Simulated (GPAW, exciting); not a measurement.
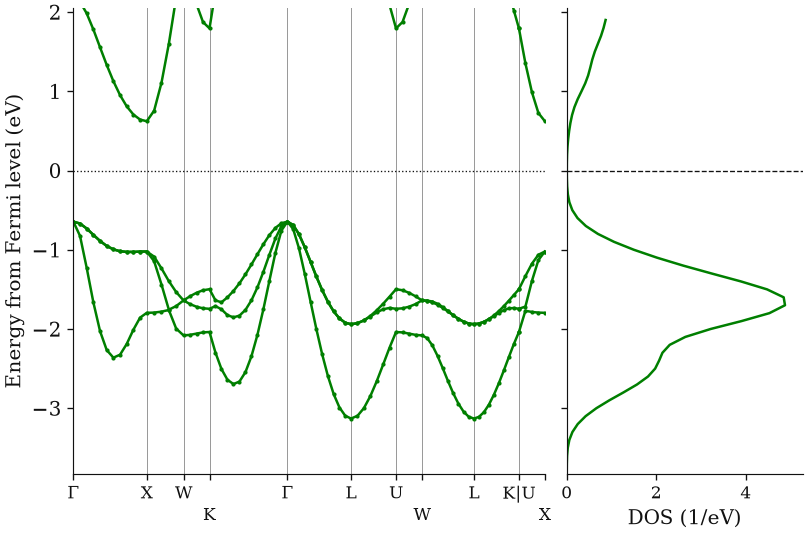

Band structure and density of states. Energies are counted from the Fermi level. The DOS curve is built from the levels of the k mesh with Gaussians 0.55 eV wide, which also blur the band edges; ripples of that width can come from the mesh.

Which system does the plot belong to?
A. CsCl-type RuSi, space group Pm-3m, 2 atoms in the cell (cubic a = 2.954 Å); PBE
B. ScAl3, space group Pm-3m (No. 221), 4 atoms in the cell (cubic a = 4.088 Å); RPBE
C. rocksalt BaTe, space group Fm-3m (No. 225), 2 atoms in the primitive cell (cubic a = 6.820 Å); PBEsol
D. MnIr, space group P4/mmm, 2 atoms in the cell, volume scaled by a factor 0.96 (a = 2.689 Å, c = 3.594 Å (tetragonal axes)); BP86

C. The bands leave a gap. The gap along this path is 1.27 eV and indirect, from the valence-band top at Γ to the conduction-band bottom at X; the smallest direct gap is 1.64 eV, at X. Three bands meet at the valence-band top at Γ: it is triply degenerate (spin aside). The direct gaps are 3.29 eV at K, 1.64 eV at X and 3.29 eV at U. A face-centred cubic lattice: the path Γ–X–W–K–Γ–L–U–W–L–K|U–X runs through the special points of its Brillouin zone.

Method: PBEsol, PAW data sets generated in the run's folder for this functional, no spin polarisation, no spin-orbit coupling, 7×7×7 k mesh, 600 eV cutoff, Fermi-Dirac smearing of 0.05 eV (GPAW 26.7.0).

Spin-orbit coupling is left out, which matters for Ba and Te. LDA, GGA and most meta-GGA functionals understate gaps.

Wall times: PBEsol band structure in GPAW (2 atoms), 36 s, on one thread. The hosts were shared with other jobs.
